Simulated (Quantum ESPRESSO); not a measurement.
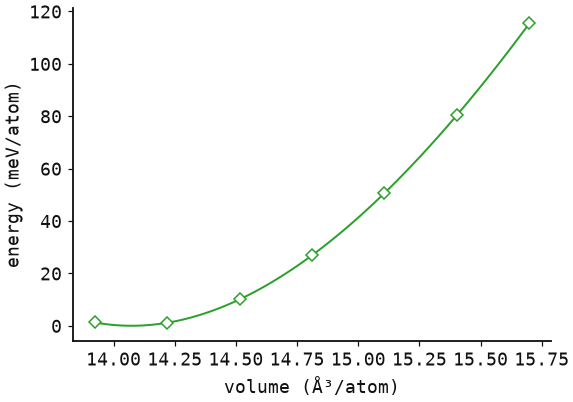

Plotted: energy against volume for PdRh, space group R-3m (No. 166).

Cell as given: a = 4.769 Å, b = 4.769 Å, c = 4.769 Å, α = 33.62°, β = 33.62°, γ = 33.62°; 2 atoms.

Computed with Quantum ESPRESSO 7.5: plane-wave DFT, no spin polarisation; energies at scaled volumes of the given cell, shape and fractions fixed, counted from the fit's minimum, third-order Birch-Murnaghan fit. Level: PBEsol.

k mesh 11×11×11; occupations Fermi–Dirac; smearing width 0.05 eV; potentials GBRV 1.5 PBEsol; wave cutoff 612.3 eV; density cutoff 4898 eV.

Tabulate the plotted points.

| volume (Å³/atom) | energy (meV/atom) |
| --- | --- |
| 13.92 | 1 |
| 14.22 | 1 |
| 14.51 | 10 |
| 14.81 | 27 |
| 15.11 | 51 |
| 15.40 | 80 |
| 15.70 | 115 |

Limits of the calculation: the atomic fractions, and in a volume scan the shape, are frozen while scaling, which makes layered, chain and framework solids too stiff.

Cost: the PBEsol equation of state behind this (2 atoms in its input) took 8.9 min of wall time on 2 MPI ranks of Arm Neoverse V1. Launch command: `OMP_NUM_THREADS=1 mpirun -n 2 pw.x -nk 2 -in pw.in > pw.out`. The host was shared, so the time is rough.
